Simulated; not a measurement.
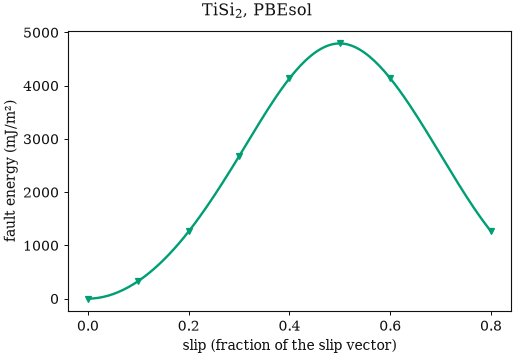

The plot gives the computed fault energy against slip for TiSi₂, space group Cmcm (No. 63).

Cell as given: a = 3.517 Å, b = 3.556 Å, c = 13.348 Å, α = 90.00°, β = 90.00°, γ = 90.00°; 12 atoms.

Method: rigid slide of a crystal across a plane by tilting cell vector c, one fault a cell, unrelaxed, by plane-wave density functional theory with PAW datasets, free energies less that of the undisturbed cell; scalar-relativistic. Level: PBEsol, no spin polarisation.

```
          setting                                       value
      wave cutoff                                      420 eV
           k mesh                                     13×13×4
      occupations                                    Gaussian
   smearing width                                     0.15 eV
          k shift                      (0, 0, 0) (mesh steps)
            start                                     relaxed
height of the cut               0 (fraction of cell vector c)
      slip vector  (0, 1) (multiples of cell vectors a and b)
```

The points at slip 0.6 and 0.8 follow from computed ones by symmetry.

Tabulate the plotted points.

```csv
slip (fraction of the slip vector),fault energy (mJ/m²)
0.0,0.0
0.1,331.9
0.2,1263.9
0.3,2676.7
0.4,4138.6
0.5,4794.1
0.6,4138.6
0.8,1263.9
```

Time and hardware: 6 of the runs behind this (PBEsol single point; inputs of 12 atoms) took 32 to 78 s of wall time each (median 66 s), on 2 threads of Arm Neoverse V2 or Intel Xeon at 2.8 GHz (Skylake/Cascade Lake). Launch command: `dft run input.yaml --threads 2 --pin off --max-ram 5120MiB --backend cpu --events-out ev --progress --plain --runs-dir out`. The hosts were shared, so the times are rough. The program was a development build.
